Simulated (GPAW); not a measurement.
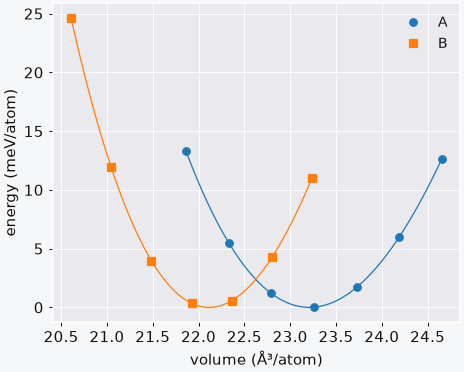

The figure compares two calculations of the energy against volume, each curve from its own zero. The first is for MgSc, space group Pm-3m (No. 221).

The cell holds 2 atoms.

Method: PAW DFT in plane waves, on a grid or in atomic orbitals, no spin polarisation; energies at scaled volumes of the given cell, shape and fractions fixed, counted from the fit's minimum, third-order Birch-Murnaghan fit (GPAW 26.7.0). Level: PBE.

k mesh 7×7×7; occupations Fermi–Dirac; smearing width 0.05 eV; potentials GPAW PAW data sets (gpaw data 1.2.1); wave cutoff 800 eV; program settings basis pw.

In the second, Mg is replaced by Cd on all its sites, which gives ScCd in the same structure. The second calculation uses wave cutoff 600 eV and k mesh 8×8×8.

> Which of A and B is the second calculation, and what did the change do?

B. The equilibrium volume falls from 23.21 to 22.11 Å³/atom (−4.7 %) and the bulk modulus rises from 49.6 to 67.7 GPa (+36 %).

V0 and the bulk modulus come from third-order Birch–Murnaghan fits.

Run times: of two timed runs behind this (PBE equation of state; inputs of 2 atoms), the shorter needed 1.7 min of wall time and the longer 4 min, on one thread of AMD EPYC (Zen 3) or Arm Neoverse V2. The hosts were shared, so the times are rough.
